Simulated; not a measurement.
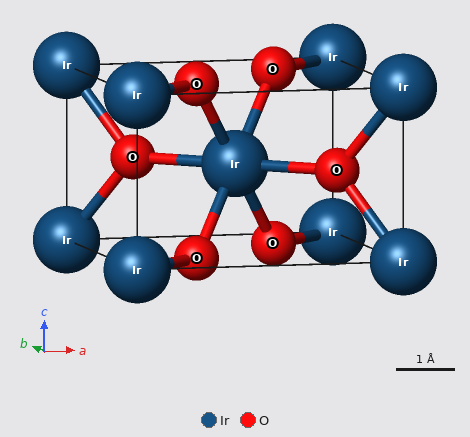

**Figure 1.** The input geometry (ball-and-stick view of the cell of the calculation, seen slightly off an axis). Near neighbours in the crystal (not all of them lie inside the picture): Ir has 6 O at 2.03 to 2.06 Å; O has 3 Ir at 2.03 to 2.06 Å.

## Single-point calculation of IrO2

- system: IrO2 (6 atoms in the cell)
- method: DFT, PBE, plane waves, PAW

The structure derives from a Materials Project entry.

The input
```yaml
crystal:
  lattice:
    - [4.8005609177, 0.0, 0.0]
    - [0.0, 4.8005609177, 0.0]
    - [0.0, 0.0, 3.0587564218]
  atoms:
    - { symbol: Ir, position: [0.5, 0.5, 0.5] }
    - { symbol: Ir, position: [0.0, 0.0, 0.0] }
    - { symbol: O, position: [0.6968502768, 0.6968502768, 0.0] }
    - { symbol: O, position: [0.8031497232, 0.1968502768, 0.5] }
    - { symbol: O, position: [0.3031497232, 0.3031497232, 0.0] }
    - { symbol: O, position: [0.1968502768, 0.8031497232, 0.5] }
basis:
  ecutwfc: "40 Ry/bohr"
kpoints:
  mp_grid: { grid: [8, 8, 12] }
hamiltonian:
  xc: pbe
scf:
  occupations: { method: gaussian, width: 0.1 }
  max_iter: 100
output:
  forces: true
  eigenvalues: true
  stress: true
```

Hardware: 1 thread of Arm Neoverse V2, 24 GiB of memory available, shared host.

Launched with:
```bash
dft run input.yaml --threads 1 --pin off --max-ram 2560MiB --backend cpu --events-out ev --progress --plain --runs-dir out
```

The program's output
```
Error: YAML parse error: error: line 14 column 12: unknown unit factor `Ry/bohr`
  --> <input>:14:12
   |
12 |     - { symbol: O, position: [0.1968502768, 0.8031497232, 0.5] }
13 | basis:
14 |   ecutwfc: "40 Ry/bohr"
   |            ^ unknown unit factor `Ry/bohr`
15 | kpoints:
16 |   mp_grid: { grid: [8, 8, 12] }
   |
```

Outcome

| quantity | value |
| --- | --- |
| outcome | refused by the program |
| space group (tolerance 0.01 Å) | P4₂/mnm (136) |

What went wrong

A setting was made wrong on purpose: a cutoff in the wrong unit (`basis.ecutwfc`). The program refused the input: “YAML parse error: error: line 14 column 12: unknown unit factor `Ry/bohr` --> <input>:14:12 | 12 | - { symbol: O, position: [0.1968502768, 0.8031497232, 0.5] } 13 | basis: 14 | ecutwfc: "40 Ry/bohr" | ^ unknown unit factor `Ry/bohr` 15 | kpoints: 16 | mp_grid: { grid: [8, 8, 12] } |”

The run behind this (6 atoms in its input) lasted 0.02 s of wall time on one thread of Arm Neoverse V2. The machine was shared, and the program was a development build.
